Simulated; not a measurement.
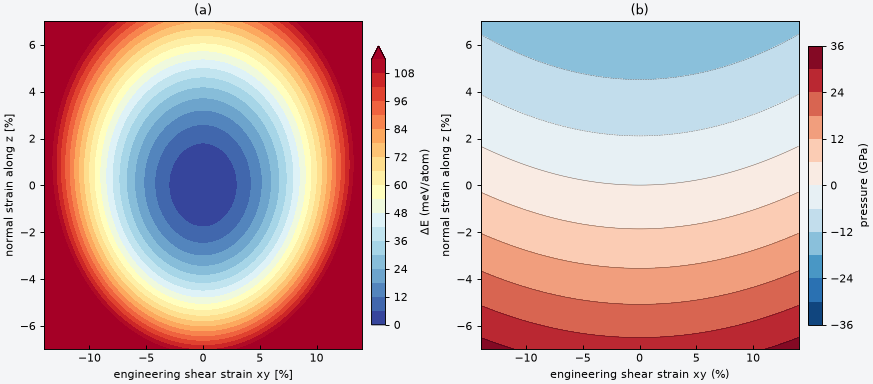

Ta2N (P-3m1, No. 164; 3 atoms in the cell). The energy is mapped over two homogeneous strains (x along [1 0 0], y along [1 2 0], z along [0 0 1] of the conventional cell). First axis: engineering shear strain xy. Second axis: normal strain along z. Nothing is relaxed (fractional coordinates fixed). The grid has 9 × 9 points; 45 points were computed and 36 follow by symmetry. Points are written as (first, second). Energies are in meV/atom, from the lowest grid point. Theory: DFT PBEsol, scalar-relativistic, plane waves, PAW. Settings: cutoff 520 eV, k-mesh 15×15×8 in the order of the run's cell vectors, gaussian smearing 0.15 eV, no spin polarisation.

Panel (a) is the energy and panel (b) the computed pressure on the same grid.

The picture shows filled contours, one colour for all values above the top of the scale. Between grid points the surface is interpolated.

How does the pressure vary over the map, and what is it at the lowest grid point?

Answer. It runs from −17.3 GPa at (0.0 %, 7.00 %) to 32.3 GPa at (−14.0 %, −7.00 %). At the lowest grid point, (0.0 %, 0.00 %), it is 0.0 GPa.

PAW datasets: the set soft_1.

Run time: the run behind this (3 atoms in its input) took 8.5 min of wall time on 2 threads of Intel Xeon 6975P-C (Granite Rapids). Launch command: `dft run input.yaml --threads 2 --pin off --max-ram 4096MiB --backend cpu --events-out ev --progress --plain --runs-dir out`. The host was shared, so the time is rough. The program was a development build.
